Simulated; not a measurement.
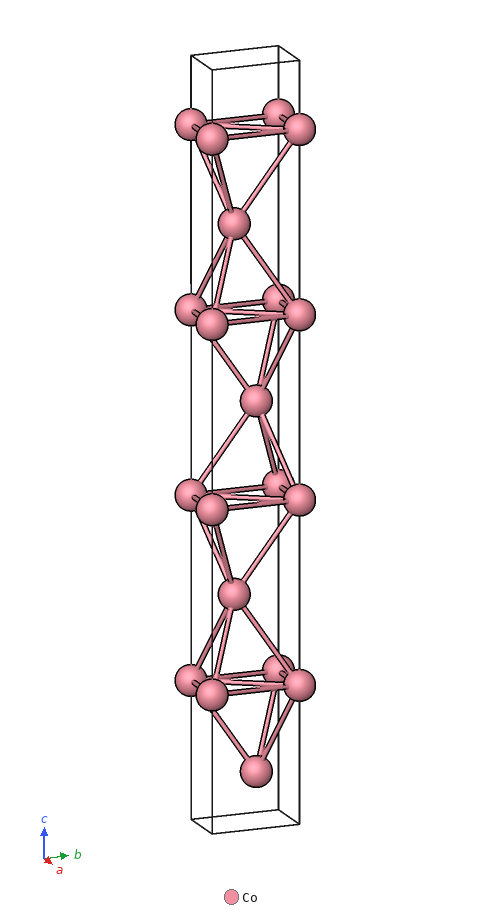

View slightly off an axis, drawn as a ball-and-stick model. The frame is the conventional unit cell; atoms at its boundary are shown with their periodic copies. Cell: a = 2.49 Å, b = 2.49 Å, c = 16.69 Å, α = 90.00°, β = 90.00°, γ = 120.00°.

The initial geometry was a structure listed in the Materials Project. The crystal was then opened or pressed together across a cut. A calculation with the program used it as input.

### Describe the arrangement of the atoms.

The element is cobalt. Space group P3m1 (No. 156), lattice primitive hexagonal. The cell holds eight atoms. By contacts within bonding range, the coordination numbers are Co 9 to 12 (mean 11.2). The contacts within bonding distance build Co layers parallel to (001).

Calculation details: unnamed code, DFT PBE, scalar-relativistic, plane waves, PAW; E_cut = 420 eV, k-points about 0.14 Å⁻¹ apart, Gaussian smearing of 0.15 eV, collinear spins.

### Which atoms carry magnetic moments in this run, and how do they order?

The state reached is ferromagnetic. Sizes: Co 1.7 to 1.8 μB; net moment 13.3 μB in the run's cell of 8 atoms.

### Classify it as metallic or gapped, with the value.

No gap: in this calculation bands cross the Fermi level.

### Can this geometry be taken as optimised?

No. The largest force is 0.84 eV/Å, on Co. The pressure is -3.0 GPa, so the cell would contract. The stress isn't hydrostatic: its largest component is 6.2 GPa in size.

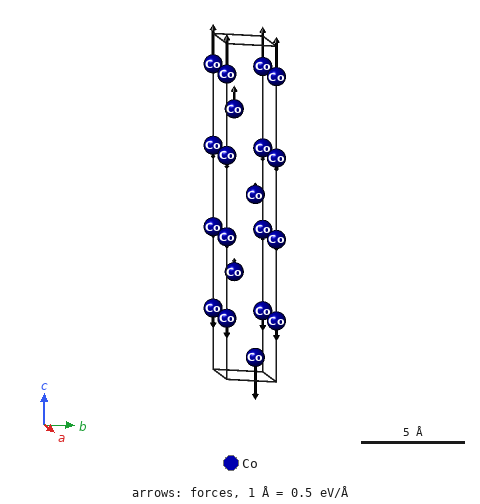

The forces as arrows. The run's cell of 8 atoms is drawn, so axes and origin can differ from the first picture.

The PBE single point behind this (8 atoms in its input) took 3.7 min of wall time on 2 threads of Intel Xeon Platinum 8259CL (Skylake/Cascade Lake), with a peak memory of 1.7 GiB. The command was `dft run input.yaml --threads 2 --pin off --max-ram 5120MiB --backend cpu --events-out ev --progress --plain --runs-dir out`. The host was shared, so the time is rough. The program was a development build.
